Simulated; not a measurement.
**SiO$_{2}$: a failed or faulty run and its cure**

System: SiO$_{2}$ (P4₃2₁2, 12 atoms in the cell).
Method of run A: DFT, PBEsol, plane waves, PAW, Ueff = 30 eV on Si f.

The structure derives from a Materials Project entry. Text and figures count atoms from 1; the logs count them from 0 in places.

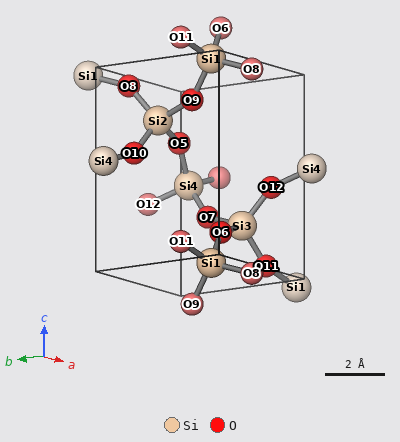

Fig. 1: The input geometry (ball-and-stick view of the cell of the calculation, seen at an oblique angle; neighbours outside the cell are drawn fainter; atoms are numbered from 1 in the order of the input). An atom can appear more than once, as a periodic image. Near neighbours in the periodic cell (some may lie outside the picture): Si has 4 O at 1.64 Å; O has 2 Si at 1.64 Å.

**Input, run A**
```yaml
crystal:
  lattice:
    - [5.1031981869, 0.0, 0.0]
    - [0.0, 5.1031981869, 0.0]
    - [0.0, 0.0, 7.110815226]
  atoms:
    - { symbol: Si, position: [0.2019639405, 0.2019639405, 0.0] }
    - { symbol: Si, position: [0.2980360595, 0.7019639405, 0.75] }
    - { symbol: Si, position: [0.7019639405, 0.2980360595, 0.25] }
    - { symbol: Si, position: [0.7980360595, 0.7980360595, 0.5] }
    - { symbol: O, position: [0.6018611541, 0.7395004254, 0.6783646081] }
    - { symbol: O, position: [0.3981388459, 0.2604995746, 0.1783646081] }
    - { symbol: O, position: [0.7395004254, 0.6018611541, 0.3216353919] }
    - { symbol: O, position: [0.2395004254, 0.8981388459, 0.9283646081] }
    - { symbol: O, position: [0.2604995746, 0.3981388459, 0.8216353919] }
    - { symbol: O, position: [0.1018611541, 0.7604995746, 0.5716353919] }
    - { symbol: O, position: [0.8981388459, 0.2395004254, 0.0716353919] }
    - { symbol: O, position: [0.7604995746, 0.1018611541, 0.4283646081] }
basis:
  ecutwfc: 420
kpoints:
  mp_grid: { grid: [6, 6, 4] }
hamiltonian:
  xc: pbesol
  hubbard: { sites: [{ species: Si, l: f, u_eff: 30.0 }] }
scf:
  occupations: { method: gaussian, width: 0.02 }
  max_iter: 100
output:
  forces: true
  eigenvalues: true
  stress: true
relax:
  adjacent_minimum: "off"
  f_tol: 0.008
  max_steps: 40
```

Launched with:
```bash
dft run input.yaml --threads 2 --pin off --max-ram 5120MiB --backend cpu --events-out ev --progress --plain --runs-dir out
```

Hardware: 2 threads of Arm Neoverse V1, 24 GiB of memory available, shared host.

**Output (run A)**
```
Error: inconsistent input (hamiltonian.hubbard.sites[].l, hamiltonian.hubbard.sites[].shell): the file of Si doesn't list 4f, and it can't be added: PBE doesn't bind the shell 4f of the free atom, whose level lies at +1.08 eV. Type an atom or ion with it (hamiltonian.pseudopotentials.projection_atoms), take another file or name another shell
```

What should be changed in this input?

This input holds a deliberate fault: a U on a shell that isn't there (`hamiltonian.hubbard`). The program refused the input: “inconsistent input (hamiltonian.hubbard.sites[].l, hamiltonian.hubbard.sites[].shell): the file of Si doesn't list 4f, and it can't be added: PBE doesn't bind the shell 4f of the free atom, whose level lies at +1.08 eV …”

A run of the same system that converges differs from this input as follows (lines with − go, lines with + come):
```diff
-  hubbard: { sites: [{ species: Si, l: f, u_eff: 30.0 }] }
-  max_iter: 100
```

**Output, shortened to warnings, some set-up lines, iterations and results (run B)**
```
Warning: output.stress: scf.convergence.dr2_threshold = 6.4e-8 eV (the default of a walk held to its f_tol) is looser than the 1.2e-9 eV advised for a printed stress (1e-10 eV for each atom of the cell: 12). What an SCF threshold leaves in a stress goes as its square root, and in the free energy as the threshold itself, and one threshold admits the most on a small cell: of the crystals measured, …
Basis set: ecut = 420 eV, 3615 PW (Γ), exchange–correlation on 72×72×96 points (8 copies of the dense FFT grid, shifted against one another)
Symmetry: 8 space group operations
k-points: 30 of 144 (time reversal used)
Initial density: superposition of atomic densities (neutral atoms: chi_scale 0, normalization atom), corrected by the library's trained network
[...]
SCF iter   1: F=—  HF=-6986.330121 eV  |F-HF|=—  |Δ(HF+E_count)|=         —  Δρ=1.06e-2  dr2=1.56e-1  ethr=1.77e-3  ⟨swp⟩=7.4  Hψ=6881  notcnv=0  defer=37
SCF iter   2: F=—  HF=-6986.287913 eV  |F-HF|=—  |Δ(HF+E_count)|=   4.22e-2  Δρ=1.56e-3  dr2=1.52e-3  ethr=2.44e-4  ⟨swp⟩=2.2  Hψ=2454  notcnv=0  defer=187
SCF iter   3: F=—  HF=-6986.288772 eV  |F-HF|=—  |Δ(HF+E_count)|=   8.58e-4  Δρ=5.55e-4  dr2=2.68e-4  ethr=2.38e-6  ⟨swp⟩=2.0  Hψ=2022  notcnv=0  defer=187
SCF iter   4: F=—  HF=-6986.289105 eV  |F-HF|=—  |Δ(HF+E_count)|=   3.34e-4  Δρ=6.59e-5  dr2=8.82e-6  ethr=4.19e-7  ⟨swp⟩=2.0  Hψ=1770  notcnv=0  defer=187
SCF iter   5: F=-6986.289115 eV  HF=-6986.289114 eV  |F-HF|=6.81e-7  |Δ(HF+E_count)|=   8.94e-6  Δρ=1.18e-5  dr2=2.33e-7  ethr=1.38e-8  ⟨swp⟩=2.0  Hψ=1856  notcnv=0  defer=187
[... 32 lines ...]
SCF iter   2: F=—  HF=-6986.449699 eV  |F-HF|=—  |Δ(HF+E_count)|=   3.14e-4  Δρ=2.30e-5  dr2=1.22e-6  ethr=1.53e-8  ⟨swp⟩=2.0  Hψ=1880  notcnv=0
SCF iter   3: F=—  HF=-6986.449700 eV  |F-HF|=—  |Δ(HF+E_count)|=   1.02e-6  Δρ=1.37e-5  dr2=4.79e-7  ethr=1.91e-9  ⟨swp⟩=2.1  Hψ=1795  notcnv=0
SCF iter   4: F=-6986.449701 eV  HF=-6986.449701 eV  |F-HF|=1.48e-8  |Δ(HF+E_count)|=   9.12e-7  Δρ=1.49e-6  dr2=4.93e-9  ethr=1.00e-10  ⟨swp⟩=5.5  Hψ=6106  notcnv=0
SCF 6 converged in 4 iterations: F = -6986.449701 eV  dr2 = 4.93e-9
relax step   6: F+E_penalty+E_count = -6986.44970077 eV  Δ(F+E_penalty+E_count) = -4.335e-6 eV  max|allowed force component| = 6.299e-3 eV/Å  Δτ_max = 0.0000 Å  (4 SCF iters, …
SCF converged after 4 iterations
Free energy (F): -6986.449701 eV
Harris-Foulkes:  -6986.449701 eV  (|F-HF|=1.48e-8)
Internal energy: -6986.449701 eV  (E = F + TS)
E sigma→0 (E₀):  -6986.449701 eV
Fermi energy:    3.521250 eV
--- Per-component energies (eV) ---
  E_band       = -394.835856
  E_kinetic    = 1602.982191
  E_local      = -4754.131103  (includes V_loc(G=0)·N_el)
  E_nonlocal   = 483.683226
  E_hartree    = 1759.523018
  E_xc         = -805.124466
  E_vxc        = -939.879428  (∫ρ·V_xc dr)
  E_paw        = -3224.001412  (= ΣΔE_a)
  E_vpaw       = -306.557796  (= ΣTr[D̂ρ^β])
  E_aug_tail   = 0.020832  (compensation charges beyond the density's cutoff)
  E_ewald      = -2049.810533
  E_core_change = 0.408546  (= ΣΔE_core)
  E_smearing   = -0.000000  (= −TS)
  E_closure    = -0.000000  (closes the sum)
  Σ components = -6986.449701   (vs F -6986.449701, Δ=0.00e0)
--- Forces (eV/Å), atoms counted from 1 ---
  atom   1  Si    -0.00147448    -0.00147448    -0.00000000
  atom   2  Si     0.00147448    -0.00147448    -0.00000000
  atom   3  Si    -0.00147448     0.00147448     0.00000000
  atom   4  Si     0.00147448     0.00147448     0.00000000
  atom   5  O      0.00629917     0.00204110    -0.00481748
  atom   6  O     -0.00629917    -0.00204110    -0.00481748
  atom   7  O      0.00204110     0.00629917     0.00481748
  atom   8  O      0.00204110    -0.00629917    -0.00481748
  atom   9  O     -0.00204110    -0.00629917     0.00481748
  atom  10  O      0.00629917    -0.00204110     0.00481748
  atom  11  O     -0.00629917     0.00204110     0.00481748
  atom  12  O     -0.00204110     0.00629917    -0.00481748
  max |Σ_I F_I| component: 1.78e-17 eV/Å
--- Stress (GPa, compression-positive) ---
       -0.584223       0.000000       0.000000
        0.000000      -0.584223       0.000000
        0.000000       0.000000      -0.313032
  P = ⅓ Tr σ = -0.4938 GPa (-4.938 kbar)
--- Relaxed structure (6 steps of the walk, 6 accepted, 0 SCFs on fresh bases) ---
  F+E_penalty+E_count = -6986.44970077 eV   max|allowed force component| = 6.299e-3 eV/Å
  atoms:
    - { symbol: Si, position: [0.21018370675407516, 0.21018370675407516, -1.0164818313388552e-19] }
    - { symbol: Si, position: [0.2898162932459248, 0.7101837067540752, 0.7499999999999999] }
    - { symbol: Si, position: [0.7101837067540752, 0.2898162932459248, 0.24999999999999997] }
    - { symbol: Si, position: [0.7898162932459246, 0.7898162932459246, 0.49999999999999994] }
    - { symbol: O, position: [0.5850940293988379, 0.7425285472156988, 0.6703481986357147] }
    - { symbol: O, position: [0.414905970601162, 0.2574714527843012, 0.17034819863571463] }
[...]
```

**The two runs side by side**

```tsv
quantity	run A	run B
outcome	refused	converged
free energy per atom (eV)	–	−582.2041
gap on the mesh (eV)	–	5.52
pressure (GPa)	–	−0.49
volume per atom (Å³)	–	15.43
largest force (eV/Å)	–	0.008
SCF iterations	–	30
irreducible k-points	–	30
```

Notes on run B: Warnings of the run: the SCF threshold is looser than advised for the printed stress.
